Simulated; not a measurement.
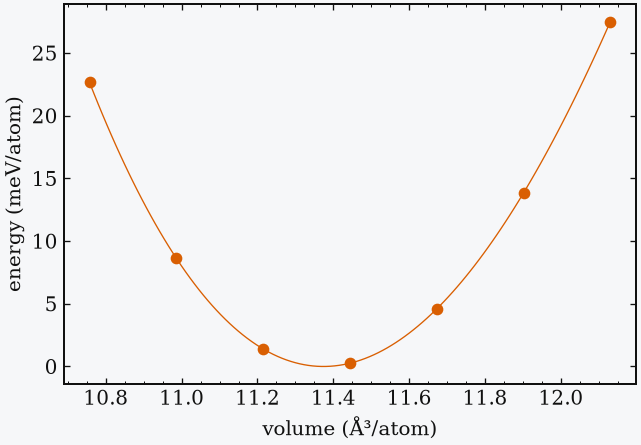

The plot gives the computed energy against volume.

Computed with an electronic-structure code: plane-wave DFT, no spin polarisation; energies at scaled volumes of the given cell, shape and fractions fixed, counted from the fit's minimum, third-order Birch-Murnaghan fit. Level: r2SCAN.

For which of these solids was it computed?
A. Ti, Fm-3m (No. 225)
B. GaN, F-43m (No. 216)
C. SrO, Fm-3m (No. 225)

B, GaN: energy from 0.26 meV/atom to 27.47 meV/atom, V0 11.37 Å³/atom, B0 196 GPa. The others give: Ti, energy from 0.04 meV/atom to 59.55 meV/atom, V0 17.35 Å³/atom, B0 110 GPa; SrO, energy from 0.08 meV/atom to 32.34 meV/atom, V0 17.17 Å³/atom, B0 93.6 GPa.

Cost: 3 timed runs behind this (r2SCAN equation of state) took 10 to 20 s of wall time each, on 1 to 2 threads of AMD EPYC 7R43 (Zen 3) or Intel Xeon at 2.3 GHz. The hosts were shared, so the times are rough. The program was a development build.
